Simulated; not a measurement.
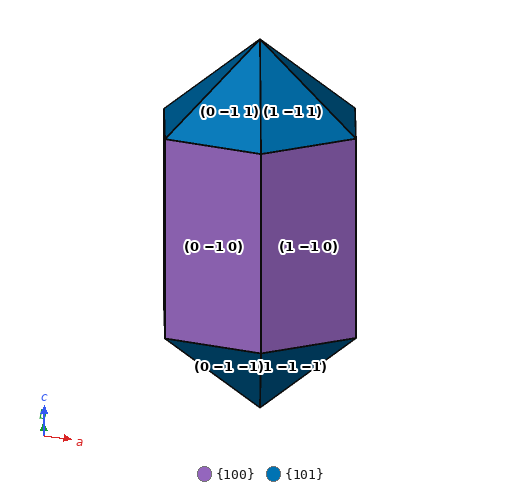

MoIr3, space group P6_3/mmc (No. 194), a = 5.537 Å, b = 5.537 Å, c = 4.413 Å, α = 90.00°, β = 90.00°, γ = 120.00°. Crystal habit computed by the BFDH rule (growth rate of a face proportional to 1/d, systematic absences taken into account). This is a geometric estimate, not an energy calculation. Origin: coordinates from a relaxation with DFT PBE, scalar-relativistic, plane waves, PAW. Forms under 0.4 % of the area are left out.

How many faces does the whole crystal have, by form?

18 faces: 6 of {100} and 12 of {101}.

Which form makes up most of the surface, and how much?

{100}, with 6 faces and about 62 % of the area; its spacing is d = 4.795 Å.

List the forms with their spacings and shares.

```csv
form,faces,d (Å),share of area (%)
{100},6,4.795,61.5
{101},12,3.247,38.5
```

Run time: the PBE cell relaxation behind this (8 atoms in its input) took 2.6 min on one thread of Arm Neoverse V2, with a peak memory of 0.73 GiB. The host was shared, and the program was a development build.
